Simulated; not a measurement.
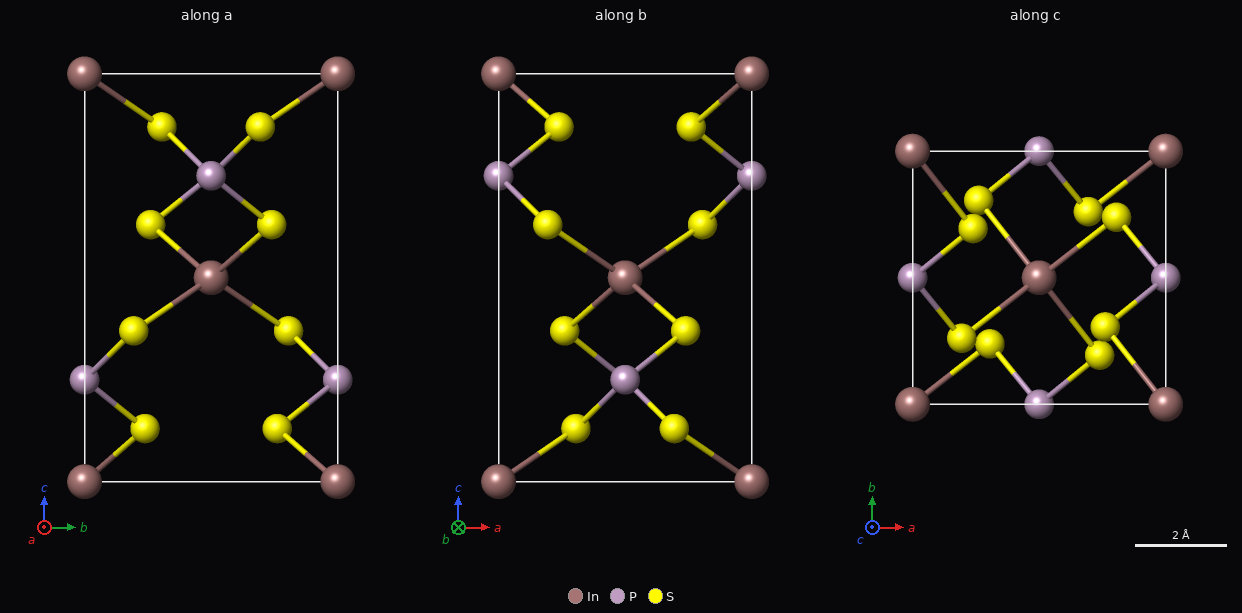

The image is a ball-and-stick drawing of a crystal, viewed along the a axis, along the b axis and along the c axis. Thin lines show the conventional unit cell, with boundary atoms drawn in all their periodic places.

The composition is InPS4.

**What does the coordination shell of S look like?**

One In and one P in a bent arrangement (about 2.5 Å to In, 2.0 Å to P).

**How far does the bonding extend?**

The bonds build a three-dimensional framework.

Provenance: a structure as deposited in the Crystallography Open Database. Earlier steps of the study may have refined or changed the cell and positions. It was run through an electronic-structure code as a DFT input.

Time and hardware: the PBE single point behind this (6 atoms in its input) took 23 s (wall time) on one thread of Intel Xeon Platinum 8488C (Sapphire Rapids). The host was shared, so the time is rough. The program was a development build.
